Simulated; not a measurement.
## Single-point calculation, with input and output: B24N25 (charge −1) (part 2 of 2)

The same run, continued: B24N25 (defect cell, 49 atoms in the cell, total charge −1); DFT PBE, scalar-relativistic, plane waves, PAW, spin-polarised; cutoff 420 eV, 2×2×2 k-mesh, Gaussian smearing of 0.05 eV, collinear spins. The structure derives from a Materials Project entry.

Output, continued
```
--- Forces (eV/Å), atoms counted from 1 ---
  atom   1  B      0.58994456    -0.34839767    -1.63953478
  atom   2  B     -1.40413092     0.81304900     1.54675894
  atom   3  B      0.17265331    -0.10013548    -0.11631327
  atom   4  B      0.15700366    -0.81831129     0.04465866
  atom   5  B     -0.24651190     0.18793042    -0.07625681
  atom   6  B     -0.18140565     0.10471359     0.12510848
  atom   7  B     -0.28968829    -0.15240006     0.05268567
  atom   8  B     -0.72979617     0.31272190     0.04272346
  atom   9  B      0.00017313    -0.22363348    -0.03393621
  atom  10  B      0.08056119    -0.18566684     0.00080586
  atom  11  B      0.79398874     0.27381977     0.04433590
  atom  12  B     -0.03696654     0.02044903     0.00278988
  atom  13  B     -0.15145033     0.04574131     0.05036451
  atom  14  B      0.25647756    -1.42334146     0.27283797
  atom  15  B     -0.00947918     0.32474393     0.05335273
  atom  16  B     -0.09830303     0.05785115    -0.01947450
  atom  17  B      0.19622681     0.10942750    -0.03003056
  atom  18  B      0.11131664    -0.06420540     0.00753741
  atom  19  B     -0.28547111     0.11780191    -0.07830838
  atom  20  B     -0.11406486     0.10796048     0.04899204
  atom  21  B      0.36890900    -0.21366201    -0.00379991
  atom  22  B     -0.64121847     0.47894577     0.04197542
  atom  23  B      0.20010736     0.02136187     0.00156062
  atom  24  B      1.36091918     0.48457684     0.27104863
  atom  25  N     -0.04288394    -0.11211787     0.09088354
  atom  26  N      0.14253175    -0.27620559    -0.03296239
  atom  27  N     -0.28299931     0.04622860    -0.01215569
  atom  28  N      0.03186588    -0.01772045     0.04455166
  atom  29  N     -0.02779270    -0.04591288    -0.06032300
  atom  30  N     -0.22656011    -0.52836077    -0.09829180
  atom  31  N      0.26597524    -0.15099428    -0.01935733
  atom  32  N     -0.51840366     0.05419963     0.13057968
  atom  33  N     -0.36330804     0.21459780     0.20048627
  atom  34  N      0.31072768    -0.55457235    -0.34940413
  atom  35  N      0.07397939     0.09185281     0.09047463
  atom  36  N      0.02691145     0.04891388    -0.06245089
  atom  37  N     -0.77275768     0.45060441    -1.20219711
  atom  38  N     -0.07519090    -0.77500189     0.86574402
  atom  39  N      0.30841047     0.01129368    -0.03373415
  atom  40  N     -0.30529799     0.42488984     0.13017141
  atom  41  N     -0.17944427     0.21997935    -0.01090852
  atom  42  N      0.63700801     0.00587689    -0.34895512
  atom  43  N      0.01538437    -0.00877819    -0.02845913
  atom  44  N      0.34649728     0.46238950    -0.09833682
  atom  45  N      0.62971131     0.44832108     0.85887670
  atom  46  N     -0.17729451     0.10468228     0.02255922
  atom  47  N      0.10548886    -0.06018937     0.03208330
  atom  48  N      0.09988286    -0.05986168    -0.02045177
  atom  49  N     -0.12223946     0.07454662    -0.69832359
  max |Σ_I F_I| component: 1.93e-5 eV/Å
--- Band table (eV; the first three rows and the last of 16) ---
  k-point 0 ↑: bands = ["-13.0793", "-11.8131", "-11.3512", "-10.8225", "-10.6817", "-10.5780", "-10.3614", "-10.3392", "-10.0540", "-9.9055", "-9.8774", "-9.5862", "-9.5361", "-9.4858", "-9.1389", "-9.0839", "-8.9986", "-8.9085", "-8.8948", "-8.4980", "-8.3717", "-8.2893", "-7.7505", "-7.6966", "-5.5534", "-3.1972", "-2.6706", "-2.3081", "-2.2747", "-2.1433", "-1.9717", "-1.9539", "-1.9382", "-1.8896", "-1.8443", "-1.5629", "-1.5167", "-1.4610", "-1.4543", "-1.3531", "-1.2586", "-1.0079", "-0.8031", "-0.4732", "0.0724", "0.1023", "0.2310", "0.3804", "0.6483", "0.7217", "0.9888", "1.0266", "1.1613", "1.1734", "1.3627", "1.4005", "1.5063", "1.5174", "1.6809", "1.7296", "1.8155", "1.8578", "1.9015", "1.9991", "2.0022", "2.0500", "2.0891", "2.2031", "2.2370", "2.4355", "2.4623", "2.6088", "2.6338", "2.7120", "2.8870", "3.1027", "3.1469", "3.2752", "3.4981", "3.7130", "3.7932", "4.0054", "4.0807", "4.0972", "4.1983", "4.2887", "4.2961", "4.3608", "4.4196", "4.7602", "4.9918", "5.0338", "5.0822", "5.5123", "5.7425", "5.9874", "6.2505", "6.7314", "7.9283", "10.1548", "10.3096", "10.4473", "11.1190", "11.1486", "11.5875", "11.8017", "11.8654", "12.0363", "12.0844", "12.1501", "12.1840", "12.5132", "12.6467", "13.3123", "13.7840", "14.0799", "14.1170", "14.2921", "14.4130", "14.4451", "14.5697", "14.7792", "15.0334", "15.0609", "15.2103", "15.7050", "16.0033", "16.1804", "16.2249", "16.3911", "16.4541", "16.4961", "16.5043", "16.6604", "16.6952", "16.7359", "16.7956", "16.8691", "17.1102", "17.2593", "17.5622", "17.6551", "17.6732", "17.9529", "17.9793", "18.0851", "18.2806", "18.4102", "18.4869"]
  k-point 1 ↑: bands = ["-13.0442", "-11.7526", "-11.2560", "-11.0466", "-10.8940", "-10.5301", "-10.4770", "-10.3884", "-10.0778", "-10.0376", "-9.9196", "-9.8310", "-9.5310", "-9.1527", "-8.9921", "-8.7969", "-8.6743", "-8.6645", "-8.6026", "-8.5665", "-8.3762", "-8.2784", "-7.9778", "-7.9625", "-5.6078", "-3.2797", "-3.2061", "-2.9986", "-2.9169", "-2.7703", "-2.5625", "-2.4394", "-2.1642", "-1.9934", "-1.9054", "-1.4591", "-1.3551", "-0.6796", "-0.3749", "-0.2363", "-0.0627", "-0.0234", "0.0249", "0.0904", "0.2075", "0.2195", "0.3179", "0.3402", "0.3885", "0.5087", "0.5448", "0.5860", "0.6644", "0.8854", "0.9436", "1.2568", "1.5669", "1.5949", "1.6383", "1.6490", "1.7235", "1.9596", "2.0543", "2.0655", "2.1994", "2.2927", "2.2948", "2.3338", "2.4766", "2.5275", "2.5317", "2.7967", "2.8393", "2.8465", "2.8859", "2.9122", "2.9388", "2.9734", "3.3745", "3.3777", "3.4110", "3.6257", "3.6324", "3.7561", "3.9756", "4.1110", "4.2202", "4.5271", "4.6479", "4.7311", "4.8292", "5.1521", "5.2164", "5.5185", "5.5567", "5.7986", "6.2487", "6.6481", "7.7567", "10.1473", "10.4634", "10.5850", "10.7290", "10.9198", "10.9733", "11.3843", "11.4479", "11.6406", "12.0907", "12.0948", "12.5867", "12.5947", "13.2288", "13.3417", "13.8029", "13.8928", "14.0032", "14.0754", "14.1745", "14.6871", "14.9783", "15.6367", "15.8110", "16.0487", "16.1125", "16.1381", "16.3252", "16.6412", "16.7513", "16.8330", "16.9778", "17.0543", "17.2168", "17.2972", "17.3263", "17.3634", "17.4375", "17.4786", "17.4980", "17.6138", "17.6249", "17.6328", "17.6998", "17.7501", "17.7859", "17.8054", "18.1254", "18.1325", "18.2645"]
  k-point 2 ↑: bands = ["-13.0501", "-11.7945", "-11.3434", "-11.0906", "-11.0076", "-10.3938", "-10.2993", "-10.1423", "-9.8611", "-9.8178", "-9.7759", "-9.6291", "-9.5346", "-9.5329", "-9.1766", "-9.0988", "-9.0000", "-8.8308", "-8.6988", "-8.6046", "-8.3253", "-8.2796", "-8.0574", "-7.9426", "-5.5435", "-2.5850", "-2.5173", "-2.5143", "-2.4653", "-2.1831", "-2.0522", "-2.0395", "-2.0005", "-1.8972", "-1.7869", "-1.5418", "-1.3461", "-0.9689", "-0.9634", "-0.8196", "-0.7616", "-0.5832", "-0.3573", "-0.3514", "-0.2928", "-0.2924", "-0.2011", "-0.1648", "-0.1015", "-0.0432", "0.2276", "0.3291", "0.3542", "0.3821", "0.6485", "1.3850", "1.6303", "1.7514", "1.8858", "1.9596", "2.0382", "2.1226", "2.1334", "2.1774", "2.1860", "2.2896", "2.3805", "2.5326", "2.5596", "2.6220", "2.6265", "2.6882", "2.8680", "2.9021", "3.1155", "3.1696", "3.4421", "3.6419", "3.6711", "3.7108", "3.8162", "3.8442", "3.9521", "4.0410", "4.0686", "4.1486", "4.2094", "4.4105", "4.5214", "4.6611", "4.7307", "4.9065", "5.2716", "5.6774", "5.7228", "5.8042", "6.0223", "6.6653", "7.9048", "10.3059", "10.6508", "10.8666", "11.0163", "11.3117", "11.4642", "11.5238", "11.5464", "11.9668", "12.2361", "12.6195", "12.8320", "12.9841", "13.0260", "13.1949", "13.3224", "13.4077", "13.6073", "13.7865", "13.9384", "14.3019", "14.5569", "15.1027", "15.2529", "15.3062", "15.3592", "15.5291", "15.7487", "15.8842", "16.0480", "16.1020", "16.2595", "16.2893", "16.4181", "16.4637", "16.5739", "16.9904", "17.0497", "17.3237", "17.3712", "17.5019", "17.5764", "17.6147", "17.8073", "17.8480", "17.8784", "18.0024", "18.0536", "18.1033", "18.1455"]
  k-point 7 ↓: bands = ["-13.0276", "-11.6330", "-11.1988", "-11.1981", "-11.0456", "-10.6184", "-10.5656", "-10.4753", "-9.9671", "-9.9272", "-9.8071", "-9.7414", "-9.5350", "-9.1335", "-8.9817", "-8.7879", "-8.6815", "-8.6649", "-8.6185", "-8.5969", "-8.3716", "-8.2832", "-7.9768", "-7.9675", "-5.6114", "-3.2990", "-3.1610", "-2.9637", "-2.9183", "-2.6987", "-2.5715", "-2.4786", "-2.2248", "-2.0029", "-1.9048", "-1.4670", "-1.4244", "-0.5713", "-0.2465", "-0.0772", "-0.0530", "0.0086", "0.1050", "0.2042", "0.2283", "0.3145", "0.3159", "0.5150", "0.5387", "0.5814", "0.6246", "0.7152", "0.8299", "0.8522", "0.9725", "1.2050", "1.2196", "1.3131", "1.3186", "1.3722", "1.5434", "1.5724", "1.6920", "1.7422", "1.8140", "1.8587", "2.0590", "2.0912", "2.2684", "2.2711", "2.3606", "2.4199", "2.6947", "2.8778", "2.9994", "3.1931", "3.4636", "3.4710", "3.5529", "3.5731", "4.0139", "4.1557", "4.1724", "4.1931", "4.2409", "4.2452", "4.4518", "4.5252", "4.5696", "4.6356", "4.9497", "5.1469", "5.2160", "5.3852", "5.4553", "5.5084", "6.0225", "6.6279", "7.9453", "9.9073", "10.3965", "10.5235", "10.7355", "10.7711", "11.1268", "11.5096", "11.6280", "11.6741", "12.0159", "12.2051", "12.7552", "13.4588", "14.0577", "14.0862", "14.1980", "14.2260", "14.3458", "14.5022", "14.5830", "14.6436", "14.6486", "14.7612", "14.8018", "14.9609", "15.0129", "15.3139", "15.4957", "15.6921", "15.8266", "15.9094", "16.3759", "16.6975", "16.9107", "17.1798", "17.2162", "17.3447", "17.4972", "17.5459", "17.7263", "17.8459", "17.8942", "17.9124", "17.9814", "17.9974", "18.0511", "18.1871", "18.1951", "18.2278", "18.3679"]
--- Löwdin populations: 49 sites ---
  site symbol       q [e]    m [muB]
     0      B      2.7052    -0.0000
     1      B      2.6762    -0.0000
     2      B      2.6044    -0.0000
     3      B      2.6570    -0.0000
     4      B      2.6268    -0.0000
     5      B      2.6445    -0.0000
     6      B      2.6215    -0.0000
     7      B      2.6505    -0.0000
     8      B      2.6184    -0.0000
     9      B      2.6454    -0.0000
    10      B      2.6571    -0.0000
    11      B      2.6267    -0.0000
    12      B      2.6442    -0.0000
    13      B      2.6227    -0.0000
    14      B      2.6215    -0.0000
    15      B      2.6446    -0.0000
    16      B      2.6184    -0.0000
    17      B      2.6489    -0.0000
    18      B      2.6268    -0.0000
    19      B      2.6443    -0.0000
    20      B      2.6276    -0.0000
    21      B      2.6506    -0.0000
    22      B      2.6454    -0.0000
    23      B      2.6227    -0.0000
    24      N      5.3291     0.0000
    25      N      5.3467     0.0000
    26      N      5.3555     0.0000
    27      N      5.3343     0.0000
    28      N      5.3490     0.0000
    29      N      5.3337     0.0000
    30      N      5.3539     0.0000
    31      N      5.3316     0.0000
    32      N      5.3573     0.0000
    33      N      5.3425     0.0000
    34      N      5.3291     0.0000
    35      N      5.3490     0.0000
    36      N      5.1324    -0.0000
    37      N      5.3515     0.0000
    38      N      5.3467     0.0000
    39      N      5.3316     0.0000
    40      N      5.3555     0.0000
    41      N      5.3425     0.0000
    42      N      5.3500     0.0000
    43      N      5.3337     0.0000
    44      N      5.3516     0.0000
    45      N      5.3348     0.0000
    46      N      5.3304     0.0000
    47      N      5.3477     0.0000
    48      N      5.3026     0.0000
  spilling = 0.006697 (of n_electrons = 198.000000)
--- Bader charges: 49 sites ---
  site symbol  charge [e]  shift [e]    m [muB]
     0      B      2.2353     0.0004     0.0000
     1      B      2.2086     0.0006     0.0000
     2      B      2.2209     0.0005     0.0000
     3      B      2.2031     0.0005     0.0000
     4      B      2.2111     0.0005     0.0000
     5      B      2.2066     0.0005     0.0000
     6      B      2.2112     0.0005     0.0000
     7      B      2.2018     0.0005     0.0000
     8      B      2.2162     0.0005     0.0000
     9      B      2.2082     0.0005     0.0000
    10      B      2.2031     0.0005     0.0000
    11      B      2.2087     0.0005     0.0000
    12      B      2.2088     0.0005     0.0000
    13      B      2.2097     0.0005     0.0000
    14      B      2.2112     0.0005     0.0000
    15      B      2.2036     0.0005     0.0000
    16      B      2.2162     0.0005     0.0000
    17      B      2.2067     0.0005     0.0000
    18      B      2.2111     0.0005     0.0000
    19      B      2.2089     0.0005     0.0000
    20      B      2.2069     0.0005     0.0000
    21      B      2.2018     0.0005     0.0000
    22      B      2.2083     0.0005     0.0000
    23      B      2.2098     0.0005     0.0000
    24      N     -2.2263     0.0005     0.0000
    25      N     -2.2377     0.0005     0.0000
    26      N     -2.2357     0.0005     0.0000
    27      N     -2.2224     0.0005     0.0000
    28      N     -2.2335     0.0005     0.0000
    29      N     -2.2264     0.0005     0.0000
    30      N     -2.2272     0.0005     0.0000
    31      N     -2.2309     0.0005     0.0000
    32      N     -2.2174     0.0005     0.0000
    33      N     -2.2128     0.0005     0.0000
    34      N     -2.2263     0.0005     0.0000
    35      N     -2.2335     0.0005     0.0000
    36      N     -1.6343     0.0045     0.0000
    37      N     -2.1764     0.0005     0.0000
    38      N     -2.2377     0.0005     0.0000
    39      N     -2.2309     0.0005     0.0000
    40      N     -2.2357     0.0005     0.0000
    41      N     -2.2128     0.0005     0.0000
    42      N     -2.2372     0.0005     0.0000
    43      N     -2.2264     0.0005     0.0000
    44      N     -2.1766     0.0005     0.0000
    45      N     -2.2254     0.0005     0.0000
    46      N     -2.2240     0.0005     0.0000
    47      N     -2.2383     0.0005     0.0000
    48      N     -1.2519     0.0051     0.0000
  estimated error of the sums over rays = 5.3e-4 e
```

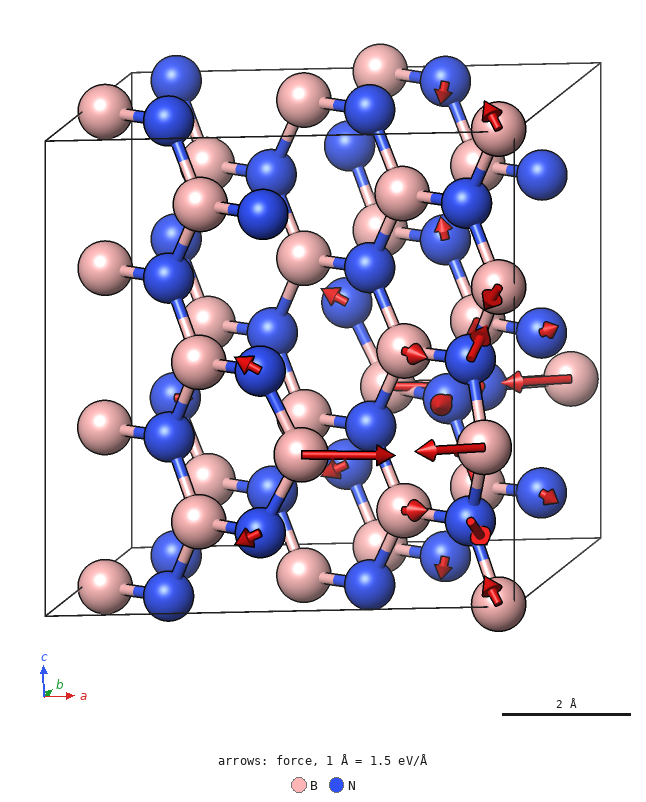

**Figure 1.** Forces on the atoms as red arrows (ball-and-stick view of the cell of the calculation, seen slightly off an axis); the smallest are left out. The largest act on B2 (2.24 eV/Å); B1 (1.78 eV/Å); N37 (1.50 eV/Å); B14, B24 (1.47 eV/Å), among others. Atoms are counted from 1 in the order of the input and aren't labelled in the picture. The geometry is not a stationary point of this energy.

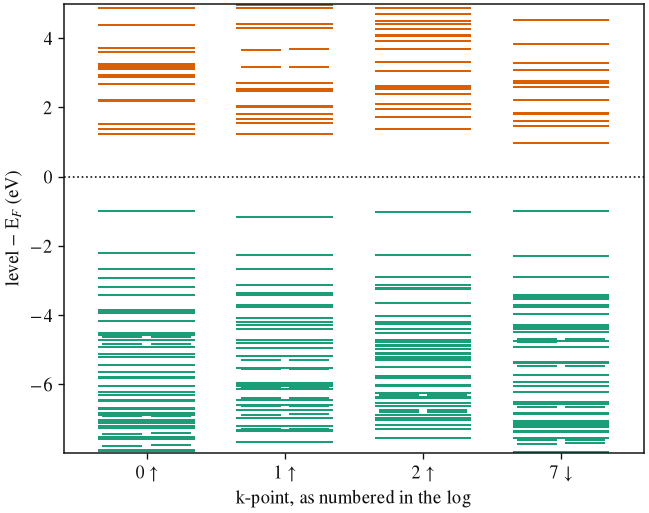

**Figure 2.** Kohn–Sham levels near the Fermi level (dotted) at the few k-points that the log prints; levels within 0.02 eV of each other stand side by side. Among these points the highest filled and lowest empty levels are 1.96 eV apart, which is the gap on the mesh.

Results in brief

- outcome: converged
- electrons treated: 198
- free energy: −13387.4499 eV
- Fermi energy: 8.926 eV
- gap on the k-point mesh: 1.96 eV
- net moment of the cell: 0.00 μB
- integrated absolute moment: 0.00 μB
- largest force (length of the vector): 2.242 eV/Å
- wall time: 2.4 min (CPU time 9.5 min)
- peak memory: 1.8 GiB

Remarks

The program warns: starting moments were lost or changed. The cell is charged and computed with a neutralising background, so its energy and pressure depend on the cell and aren't those of a real crystal.

Hardware used: 4 threads of Arm Neoverse V2. The host was shared, and the program was a development build.
